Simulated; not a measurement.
ZrO2

```cif
data_structure
_symmetry_space_group_name_H-M 'P 1'
_symmetry_Int_Tables_number 1
_cell_length_a 5.0901
_cell_length_b 5.0901
_cell_length_c 5.0901
_cell_angle_alpha 90.000
_cell_angle_beta 90.000
_cell_angle_gamma 90.000
_cell_volume 131.88
loop_
_atom_site_label
_atom_site_type_symbol
_atom_site_fract_x
_atom_site_fract_y
_atom_site_fract_z
_atom_site_occupancy
Zr1 Zr 0.00000 0.00000 0.00000 1
Zr2 Zr 0.50000 0.50000 0.00000 1
Zr3 Zr 0.50000 0.00000 0.50000 1
Zr4 Zr 0.00000 0.50000 0.50000 1
O1 O 0.75000 0.25000 0.25000 1
O2 O 0.25000 0.75000 0.25000 1
O3 O 0.25000 0.25000 0.75000 1
O4 O 0.75000 0.75000 0.75000 1
O5 O 0.25000 0.25000 0.25000 1
O6 O 0.75000 0.75000 0.25000 1
O7 O 0.75000 0.25000 0.75000 1
O8 O 0.25000 0.75000 0.75000 1
```

Space group Fm-3m; a cell that goes back to a database of computed crystals (as listed there, or changed since), not necessarily the ambient phase; computed pressure about −9 GPa in this cell.

Computed with Kohn-Sham DFT of a periodic cell, LDA, built-in PAW.

The density is the valence pseudo-density of a PAW calculation; it isn't the true density close to the nuclei.

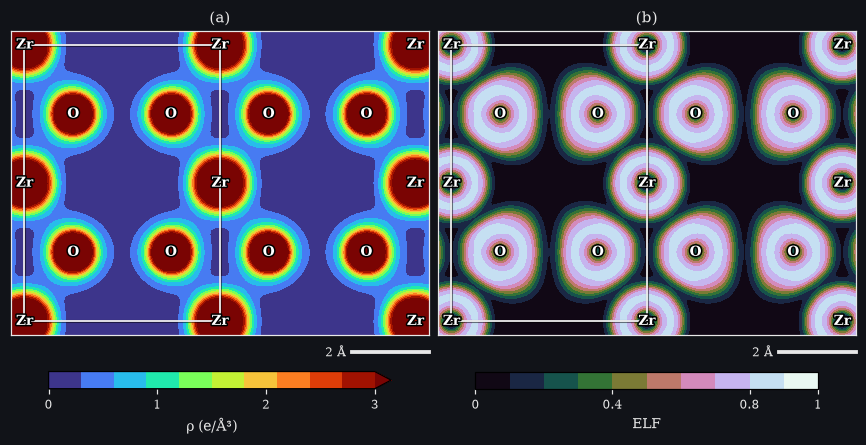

Figure 1. (a) valence charge density (pseudo); (b) ELF on the (110) plane of the conventional cell.

### What do the fields say about this system?

- The section cuts through Zr and O sites.
- Zr–O (2.20 Å): the density is about 0.53 e/Å³ at the midpoint; the ELF peaks at about 0.85 in the valence shell of O, 0.6 Å from its nucleus, and drops to about 0.20 between the two atoms; no localised pair shows between them.
- Between the atoms the lowest density in this plane is 0.02 e/Å³.
- The features right at Zr lie inside the PAW spheres, where the map follows smoothed inner orbitals and isn't to be read closely.

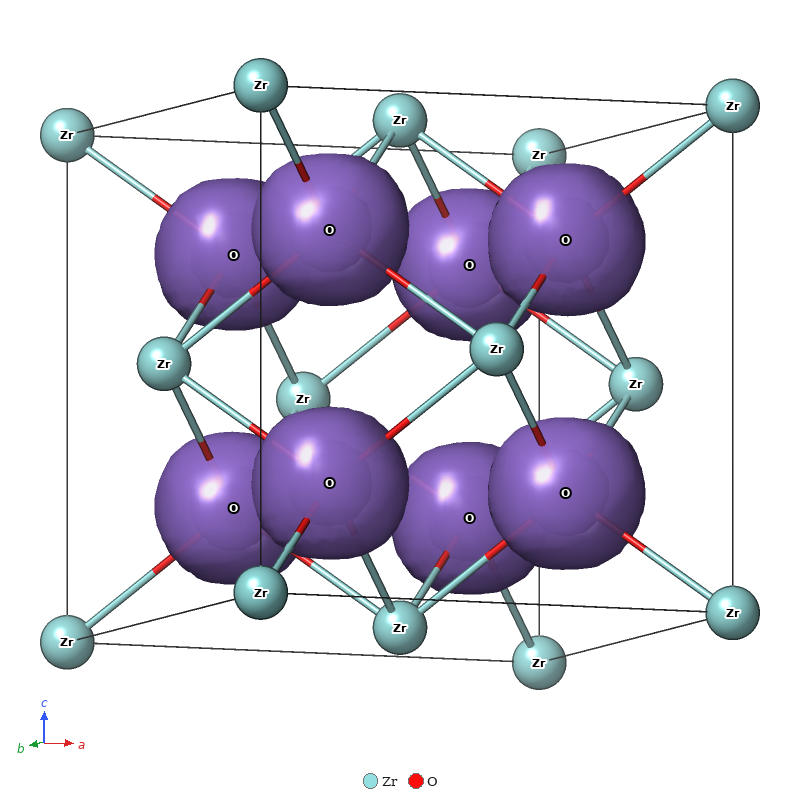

Figure 2. Isosurface of the ELF at 0.75 (purple), seen at an oblique angle. Only the valence region is drawn (cores and ρ < 0.01 e/Å³ removed). Sticks mark near contacts.

### Where are the electrons localised?

The surface consists of eight regions wrapped around O (the valence shell of each), counted in one cell of 12 atoms. Regions shared between cells count once.

### Does the calculation make it a metal, or give it a gap?

It is gapped, with a Kohn–Sham gap of 3.3 eV on the k-point mesh, an upper bound to the gap of this method.

A run of the LDA band structure behind this (3 atoms in its input) took 2.5 s (wall time) on one thread of Intel Xeon at 2.3 GHz, with a peak memory of 0.35 GiB. Launch command: `dft run input.yaml --threads 1 --pin off --max-ram 3584MiB --backend cpu --events-out ev --progress --plain --runs-dir out`. The host was shared with other jobs. The program was a development build.
